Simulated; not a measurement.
# Run report: MgH2O2, band-structure calculation

System: MgH2O2 (P-3m1, 5 atoms in the cell).
Method: DFT, PBE, plane waves, PAW, no spin polarisation.

The structure derives from a Materials Project entry. The geometry comes from this level: r2scan-rvv10. Figures and captions count atoms from 1; the log counts them from 0 in places.

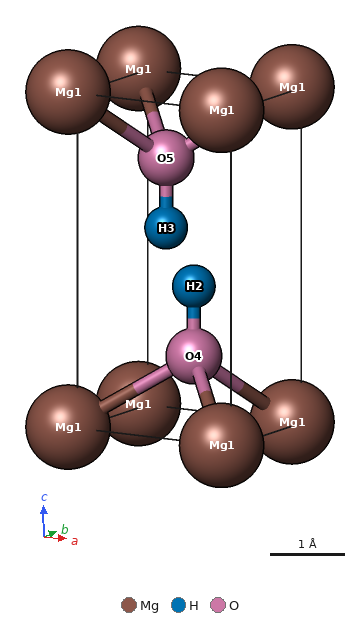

Figure 1. The structure (ball-and-stick view of the reduced cell, seen slightly off an axis; atoms are numbered from 1 in the order of the input). An atom can appear more than once, as a periodic image.

Input
```yaml
crystal:
  lattice:
    - [2.7112153666, -1.5668525221, 0.1201588375]
    - [2.7112153666, 1.5668525221, 0.1201588375]
    - [-0.2043172978, 0.0, 4.6079971249]
  atoms:
    - { symbol: Mg, position: [0.938523, 0.061477, 0.0] }
    - { symbol: H, position: [0.2718547895, 0.3948087895, 0.5667384417] }
    - { symbol: H, position: [0.6051912105, 0.7281452105, 0.4332615583] }
    - { symbol: O, position: [0.2718494468, 0.3948034468, 0.7751179626] }
    - { symbol: O, position: [0.6051965532, 0.7281505532, 0.2248820374] }
kpoints:
  mp_grid: { grid: [12, 12, 6] }
  band_path:
    path:
      - [[0.0, 0.0, 0.0], [1.576093970252e-06, 0.5, -8.710669090258e-06], [-0.3333317572381, 0.3333333333333, -2.745760043373e-11], [0.0, 0.0, 0.0], [-1.87450946179e-18, -1.87450946179e-18, 0.4999999998949], [1.576093970229e-06, 0.5, 0.4999912892258], [-0.3333317572381, 0.3333333333333, 0.4999999998675], [-1.87450946179e-18, -1.87450946179e-18, 0.4999999998949]]
      - [[1.576093970229e-06, 0.5, 0.4999912892258], [1.576093970252e-06, 0.5, -8.710669090258e-06]]
      - [[-0.3333317572381, 0.3333333333333, 0.4999999998675], [-0.3333317572381, 0.3333333333333, -2.745760043373e-11]]
    npoints: 10
hamiltonian:
  xc: pbe
scf:
  occupations: { method: fermi_dirac, width: 0.02 }
  n_extra_bands: 5
output:
  forces: true
  stress: true
  eigenvalues: true
  write_density: true
  write_potential: true
  elf: true
  volumetric_format: npy
```

Launched with:
```bash
dft run input.yaml --threads 4 --pin off --max-ram 5529MiB --backend cpu --events-out ev --progress --plain --runs-dir out
```

The program's output
```
scf.n_extra_bands = 5 over 12 filled bands (N_el = 24.0): the run solves 17 bands
Engine: dft, aarch64-unknown-linux-gnu
Pseudopotentials: kind: paw
Pseudopotential: Mg, paw, valence charge 10, recommended cutoff 420 eV (normal), Mg.paw
Pseudopotential: H, paw, valence charge 1, recommended cutoff 420 eV (normal), H.paw
Pseudopotential: O, paw, valence charge 6, recommended cutoff 420 eV (normal), O.paw
Functional definition: PBE
  parameter kappa = 0.804
  parameter beta = 0.06672455060314922
  exchange = pbe_x(kappa = kappa, mu = beta*pi^2/3)
  correlation = pbe_c(beta = beta)
Crystal: 5 atoms, lattice volume = 39.227 Å³
Basis set: ecut = 420 eV, 759 PW (Γ), exchange–correlation on 48×48×64 points (8 copies of the dense FFT grid, shifted against one another)
Bands: 17, of which v1, the nominal top of the filled ones, is band 12 counted from 1 (11 counted from 0)
Symmetry: 4 space group operations
Space group: C2/m (ITA 12), of the structure as read, at distance tolerance 3.4e-5 Å
k-points: 242 of 864
Non-local potential: Mg, projectors of the file, l = 0: 3, l = 1: 2, l = 2: 1
Non-local potential: H, projectors of the file, l = 0: 2, l = 1: 1
Non-local potential: O, projectors of the file, l = 0: 2, l = 1: 2, l = 2: 1
PAW form: soft (Blöchl's): semilocal exchange-correlation on the pseudo side does not see the compensation charge
PAW one-centre angular grid: Mg, 110 points (default); XC on 64 Gauss nodes
PAW one-centre angular grid: H, 110 points (default); XC on 64 Gauss nodes
PAW one-centre angular grid: O, 110 points (default); XC on 64 Gauss nodes
Initial density: superposition of atomic densities (neutral atoms: chi_scale 0, normalization atom), corrected by the library's trained network
Initial wavefunctions: pseudopotential atomic-orbital guess
Functional: x = pbe(κ = 0.804, μ = 0.2195149727645171), c = pbe(β = 0.06672455060314922)
SCF iter   1: F=—  HF=-3094.064274 eV  |F-HF|=—  |Δ(HF+E_count)|=         —  Δρ=1.38e-3  dr2=4.63e-4  ethr=1.77e-3  ⟨swp⟩=6.6  Hψ=21545  notcnv=0
preconditioner: auto → none  [insulator: Δε(μ)=4.595 eV  Ē_g=17.593 eV  σ=0.020 eV  W_gap=1.00  n_scr=8 (ndim 8)  ℏωp=23.7 eV  f_vac=0.029  D(μ)=0.00/eV (n_scr^D=0)  ε∞_Penn≈2.8]
SCF iter   2: F=—  HF=-3094.063794 eV  |F-HF|=—  |Δ(HF+E_count)|=   4.80e-4  Δρ=7.73e-4  dr2=1.05e-4  ethr=1.93e-6  ⟨swp⟩=2.2  Hψ=9909  notcnv=0  defer=178
SCF iter   3: F=—  HF=-3094.063561 eV  |F-HF|=—  |Δ(HF+E_count)|=   2.33e-4  Δρ=3.25e-4  dr2=2.66e-5  ethr=4.37e-7  ⟨swp⟩=2.0  Hψ=5854  notcnv=0  defer=178
SCF iter   4: F=—  HF=-3094.063525 eV  |F-HF|=—  |Δ(HF+E_count)|=   3.66e-5  Δρ=9.51e-5  dr2=1.77e-6  ethr=1.11e-7  ⟨swp⟩=2.0  Hψ=5808  notcnv=0  defer=178
SCF iter   5: F=—  HF=-3094.063524 eV  |F-HF|=—  |Δ(HF+E_count)|=   5.63e-7  Δρ=3.49e-5  dr2=1.48e-7  ethr=7.37e-9  ⟨swp⟩=2.0  Hψ=6534  notcnv=0  defer=178
SCF iter   6: F=-3094.063524 eV  HF=-3094.063524 eV  |F-HF|=6.71e-9  |Δ(HF+E_count)|=   9.57e-8  Δρ=4.95e-6  dr2=3.42e-9  ethr=4.17e-10  ⟨swp⟩=11.8  Hψ=30190  notcnv=0
SCF 1 converged in 6 iterations: F = -3094.063524 eV  dr2 = 3.42e-9
  greatest PAW one-centre occupation: 1.000 electrons in one spin orbital (limit 2), on the Mg atom at site 0 (counted from 0), in its partial waves of l = 0
NSCF: frozen V_eff on 93 k-points
SCF converged after 6 iterations
Free energy (F): -3094.063524 eV
Harris-Foulkes:  -3094.063524 eV  (|F-HF|=6.71e-9)
Internal energy: -3094.063524 eV  (E = F + TS)
E sigma→0 (E₀):  -3094.063524 eV
Fermi energy:    5.915111 eV
--- Per-component energies (eV) ---
  E_band       = -389.634627
  E_kinetic    = 460.440880
  E_local      = -2453.082065  (includes V_loc(G=0)·N_el)
  E_nonlocal   = 194.888587
  E_hartree    = 880.442328
  E_xc         = -196.449080
  E_vxc        = -251.419193  (∫ρ·V_xc dr)
  E_paw        = -610.540638  (= ΣΔE_a)
  E_vpaw       = -101.352723  (= ΣTr[D̂ρ^β])
  E_aug_tail   = 0.002664  (compensation charges beyond the density's cutoff)
  E_ewald      = -1369.766201
  E_smearing   = -0.000000  (= −TS)
  E_closure    = -0.000000  (closes the sum)
  Σ components = -3094.063524   (vs F -3094.063524, Δ=0.00e0)
--- Forces (eV/Å), atoms counted from 1 ---
  atom   1  Mg     0.00000000     0.00000000     0.00000000
  atom   2  H      0.01590690     0.00000000    -0.35939546
  atom   3  H     -0.01590690     0.00000000     0.35939546
  atom   4  O     -0.01091371     0.00000000     0.24822820
  atom   5  O      0.01091371     0.00000000    -0.24822820
  max |Σ_I F_I| component: 5.55e-17 eV/Å
--- Stress (GPa, compression-positive) ---
        4.700352       0.000000      -0.090627
        0.000000       4.696155       0.000000
       -0.090627       0.000000       6.740591
  P = ⅓ Tr σ = 5.3790 GPa (53.790 kbar)
--- Band table (eV; the first three rows and the last of 242) ---
  k-point 0: bands = ["-68.1888", "-34.9583", "-34.9270", "-34.9270", "-14.7867", "-13.4197", "-3.3671", "0.3575", "2.8665", "2.8665", "3.5965", "3.5966", "8.1929", "12.0170", "16.5730", "18.6674", "20.7697"]
  k-point 1: bands = ["-68.1888", "-34.9583", "-34.9270", "-34.9270", "-14.7099", "-13.5269", "-3.1587", "0.0495", "2.9008", "2.9008", "3.5601", "3.5602", "8.5627", "12.1370", "16.2147", "18.1832", "20.5819"]
  k-point 2: bands = ["-68.1888", "-34.9585", "-34.9269", "-34.9269", "-14.4948", "-13.8016", "-2.6006", "-0.6844", "2.9832", "2.9832", "3.4727", "3.4728", "9.4056", "12.2853", "15.6751", "17.1459", "20.3964"]
  k-point 241: bands = ["-68.1858", "-34.9684", "-34.9505", "-34.9360", "-13.8046", "-13.6692", "-1.8960", "-1.8419", "1.5023", "1.7394", "2.6184", "2.9246", "12.5105", "12.5596", "15.4845", "16.2562", "16.9686"]
```

File rho_z.tsv
```
# z_ang	rho[e/angstrom^3]
# format = dft-planar-average/11
# lattice	2.711215367	-1.566852522	0.120158838
# lattice	2.711215367	1.566852522	0.120158838
# lattice	-0.204317298	0.000000000	4.607997125
# sites	5
# site	12	2.711215367	-1.374201737	0.120158838
# site	1	1.691674073	0.192650785	2.691634631
# site	1	3.526439363	0.192650785	2.156680169
# site	8	1.649069562	0.192650785	3.651845580
# site	8	3.569043874	0.192650785	1.196469220
0.000000	1.613100e0
0.144141	1.405057e0
0.288283	9.563765e-1
0.432424	6.043631e-1
0.576566	5.267845e-1
0.720707	6.514586e-1
0.864848	8.112584e-1
1.008990	8.791927e-1
1.153131	8.111874e-1
1.297273	6.550221e-1
1.441414	4.844964e-1
1.585555	3.494083e-1
1.729697	2.636232e-1
1.873838	2.114696e-1
2.017980	1.721118e-1
2.162121	1.385959e-1
2.306262	1.243579e-1
2.450404	1.385959e-1
2.594545	1.721118e-1
2.738686	2.114696e-1
2.882828	2.636232e-1
3.026969	3.494083e-1
3.171111	4.844964e-1
3.315252	6.550221e-1
3.459393	8.111874e-1
3.603535	8.791927e-1
3.747676	8.112584e-1
3.891818	6.514586e-1
4.035959	5.267845e-1
4.180100	6.043631e-1
4.324242	9.563765e-1
4.468383	1.405057e0
```

File v_z.tsv
```
# z_ang	v_es[eV]	v_tot[eV]
# format = dft-planar-average/11
# xc	pbe
# density_cutoff_ev	1680
# datasets	Mg=:simpson_from_first_knot:soft	H=:simpson_from_first_knot:soft	O=:simpson_from_first_knot:soft
# lattice	2.711215367	-1.566852522	0.120158838
# lattice	2.711215367	1.566852522	0.120158838
# lattice	-0.204317298	0.000000000	4.607997125
# sites	5
# site	12	2.711215367	-1.374201737	0.120158838
# site	1	1.691674073	0.192650785	2.691634631
# site	1	3.526439363	0.192650785	2.156680169
# site	8	1.649069562	0.192650785	3.651845580
# site	8	3.569043874	0.192650785	1.196469220
0.000000	-5.119513e0	-1.472573e1
0.144141	-4.401259e0	-1.408752e1
0.288283	-2.453266e0	-1.238920e1
0.432424	-6.904799e-1	-1.103236e1
0.576566	1.974684e-1	-1.053037e1
0.720707	5.374254e-1	-1.049399e1
0.864848	5.177547e-1	-1.072177e1
1.008990	7.218443e-1	-1.054335e1
1.153131	1.466119e0	-9.571296e0
1.297273	2.761024e0	-7.751879e0
1.441414	4.332013e0	-5.472215e0
1.585555	5.851452e0	-3.180293e0
1.729697	6.351465e0	-1.956555e0
1.873838	5.565094e0	-2.185321e0
2.017980	4.902140e0	-2.479224e0
2.162121	5.014114e0	-2.147949e0
2.306262	5.190955e0	-1.897939e0
2.450404	5.014114e0	-2.147949e0
2.594545	4.902140e0	-2.479224e0
2.738686	5.565094e0	-2.185321e0
2.882828	6.351465e0	-1.956555e0
3.026969	5.851452e0	-3.180293e0
3.171111	4.332013e0	-5.472215e0
3.315252	2.761024e0	-7.751879e0
3.459393	1.466119e0	-9.571296e0
3.603535	7.218443e-1	-1.054335e1
3.747676	5.177547e-1	-1.072177e1
3.891818	5.374254e-1	-1.049399e1
4.035959	1.974684e-1	-1.053037e1
4.180100	-6.904799e-1	-1.103236e1
4.324242	-2.453266e0	-1.238920e1
4.468383	-4.401259e0	-1.408752e1
```

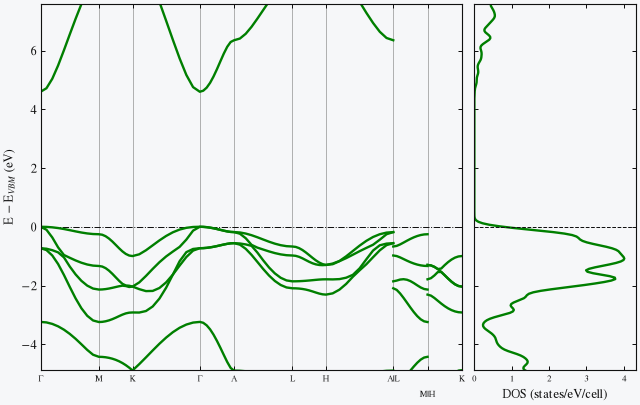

Figure 2. Band structure along Γ–M–K–Γ–A–L–H–A|L–M|H–K and density of states (the curve is built from the levels of the k mesh with Gaussians 0.3 eV wide, which also blur the band edges), with energies from the valence-band top. There is a gap of 4.60 eV on this path, direct, at Γ.

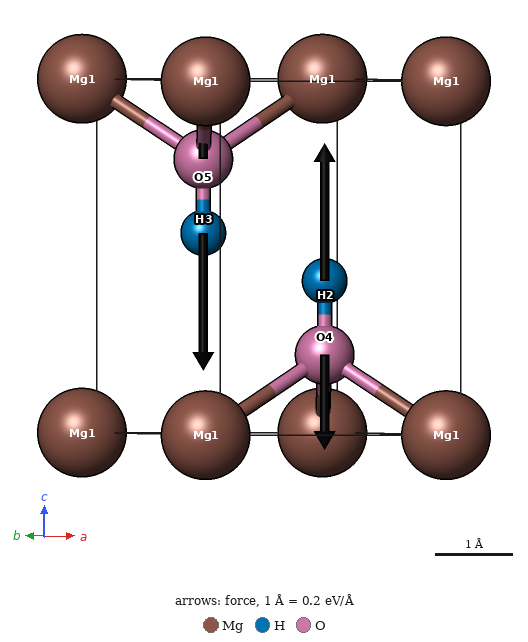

Figure 3. Forces on the atoms as black arrows (ball-and-stick view of the reduced cell, seen at an oblique angle; atoms are numbered from 1 in the order of the input). The largest act on H2, H3 (0.36 eV/Å); O4, O5 (0.25 eV/Å). The geometry is not a stationary point of this energy.

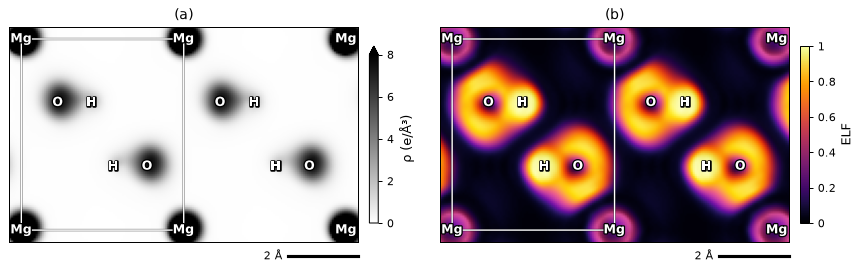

Figure 4. (a) valence electron density; (b) ELF on the (110) plane of the conventional cell. The section cuts through Mg, H and O sites. Mg–O (2.09 Å): the density is about 0.34 e/Å³ at the midpoint; the ELF is about 0.35 at the midpoint, which marks ionic bonding with no shared pair. Away from the nuclei the density in this plane falls to 0.02 e/Å³ at its lowest. In a PAW calculation such maps are meaningful between the atoms, not at the nuclei.

Key numbers

| quantity | value |
| --- | --- |
| outcome | converged |
| space group (tolerance 0.01 Å) | P-3m1 (164) |
| electrons treated | 24 |
| free energy | −3094.0635 eV |
| Fermi energy | 5.915 eV |
| gap on the k-point mesh | 4.60 eV |
| pressure | 5.38 GPa |
| largest force (length of the vector) | 0.360 eV/Å |
| hardware | 4 threads of Arm Neoverse V2, 24 GiB of memory available, shared host |
| wall time | 2.4 s (CPU time 8.8 s) |
| peak memory | 0.41 GiB |

Remarks

The cell is under a pressure of 5.4 GPa at this level, so it is not at its equilibrium volume.
